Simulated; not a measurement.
System: YTe, space group Fm-3m (No. 225).

The given structure:
```yaml
crystal:
  lattice:
    - [0.00000, 3.04750, 3.04750]
    - [3.04750, 0.00000, 3.04750]
    - [3.04750, 3.04750, 0.00000]
  atoms:
    - { symbol: Y, position: [0.00000, 0.00000, 0.00000] }
    - { symbol: Te, position: [0.50000, 0.50000, 0.50000] }
```

Computed with an electronic-structure code: all atoms of one element of a crystal moved along a line, all else fixed, by plane-wave density functional theory with PAW datasets, free energies less that of the undisturbed cell, pressure positive in compression; scalar-relativistic. Level: PBEsol, no spin polarisation.

- wave cutoff: 420 eV
- k mesh: 14×14×14
- occupations: Gaussian
- smearing width: 0.15 eV
- k shift: (0, 0, 0) (mesh steps)
- start: as given
- moved element: Te
- direction: (0, −0.7071, −0.7071) (Cartesian unit vector)

The points at displacement −0.075, −0.025, 0.05 and 0.1 follow from computed ones by symmetry.

Predict the energy change, force along the direction (sum over moved atoms) and pressure against displacement. The displacement takes the values −0.1000, −0.0750, −0.0500, −0.0250, 0.0000, 0.0125, 0.0250, 0.0375, 0.0500, 0.0625, 0.0750, 0.0875, 0.1000 Å.

The energy change is 0.0293 eV/cell at displacement −0.1000 Å and 0.0293 eV/cell at 0.1000 Å; the lowest computed point is at displacement 0.0000 Å (0.0000 eV/cell), and no other minimum shows. The force along the direction (sum over moved atoms) falls from 0.59 eV/Å at displacement −0.1000 Å to −0.59 eV/Å at 0.1000 Å, and changes sign near 0.000 Å. The pressure goes from −0.201 GPa at displacement −0.1000 Å to −0.201 GPa at 0.1000 Å, not monotonically, with a low of −0.479 GPa at 0.0000 Å. The harmonic force constant k (E = k x²/2 near the start) is 5.86 eV/Å².

```json
{"displacement (Å)": "-0.1000", "energy change (eV/cell)": "0.0293", "force along the direction (sum over moved atoms) (eV/Å)": "0.59", "pressure (GPa)": "-0.201"}
{"displacement (Å)": "-0.0750", "energy change (eV/cell)": "0.0165", "force along the direction (sum over moved atoms) (eV/Å)": "0.44", "pressure (GPa)": "-0.323"}
{"displacement (Å)": "-0.0500", "energy change (eV/cell)": "0.0073", "force along the direction (sum over moved atoms) (eV/Å)": "0.29", "pressure (GPa)": "-0.410"}
{"displacement (Å)": "-0.0250", "energy change (eV/cell)": "0.0018", "force along the direction (sum over moved atoms) (eV/Å)": "0.15", "pressure (GPa)": "-0.462"}
{"displacement (Å)": "0.0000", "energy change (eV/cell)": "0.0000", "force along the direction (sum over moved atoms) (eV/Å)": "0.00", "pressure (GPa)": "-0.479"}
{"displacement (Å)": "0.0125", "energy change (eV/cell)": "0.0005", "force along the direction (sum over moved atoms) (eV/Å)": "-0.07", "pressure (GPa)": "-0.475"}
{"displacement (Å)": "0.0250", "energy change (eV/cell)": "0.0018", "force along the direction (sum over moved atoms) (eV/Å)": "-0.15", "pressure (GPa)": "-0.462"}
{"displacement (Å)": "0.0375", "energy change (eV/cell)": "0.0041", "force along the direction (sum over moved atoms) (eV/Å)": "-0.22", "pressure (GPa)": "-0.440"}
{"displacement (Å)": "0.0500", "energy change (eV/cell)": "0.0073", "force along the direction (sum over moved atoms) (eV/Å)": "-0.29", "pressure (GPa)": "-0.410"}
{"displacement (Å)": "0.0625", "energy change (eV/cell)": "0.0114", "force along the direction (sum over moved atoms) (eV/Å)": "-0.37", "pressure (GPa)": "-0.370"}
{"displacement (Å)": "0.0750", "energy change (eV/cell)": "0.0165", "force along the direction (sum over moved atoms) (eV/Å)": "-0.44", "pressure (GPa)": "-0.323"}
{"displacement (Å)": "0.0875", "energy change (eV/cell)": "0.0224", "force along the direction (sum over moved atoms) (eV/Å)": "-0.51", "pressure (GPa)": "-0.266"}
{"displacement (Å)": "0.1000", "energy change (eV/cell)": "0.0293", "force along the direction (sum over moved atoms) (eV/Å)": "-0.59", "pressure (GPa)": "-0.201"}
```

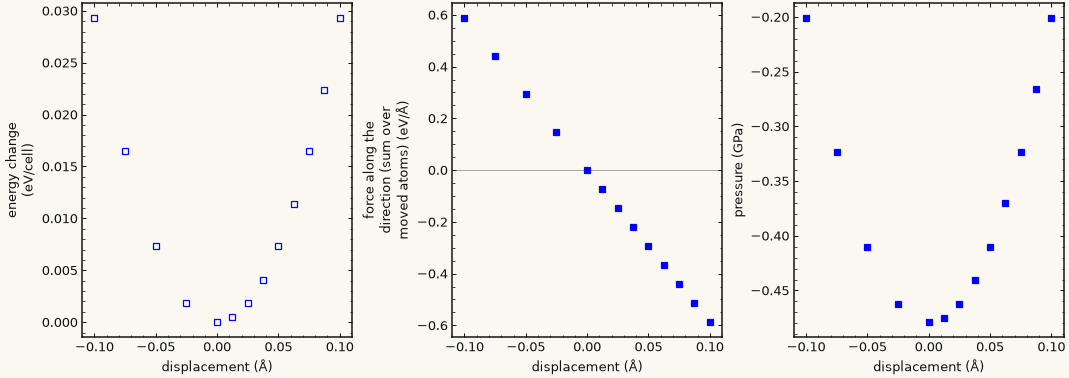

Keep in mind: reference crystal is not relaxed.

Timing: 9 of the runs behind this (PBEsol single point; inputs of 2 atoms) took 5.9 to 68 s of wall time each (median 34 s), on one thread of Arm Neoverse V1 or Arm Neoverse V2. Launch command: `dft run input.yaml --threads 1 --pin off --max-ram 2560MiB --backend cpu --events-out ev --progress --plain --runs-dir out`. The hosts were shared with other jobs. The program was a development build.
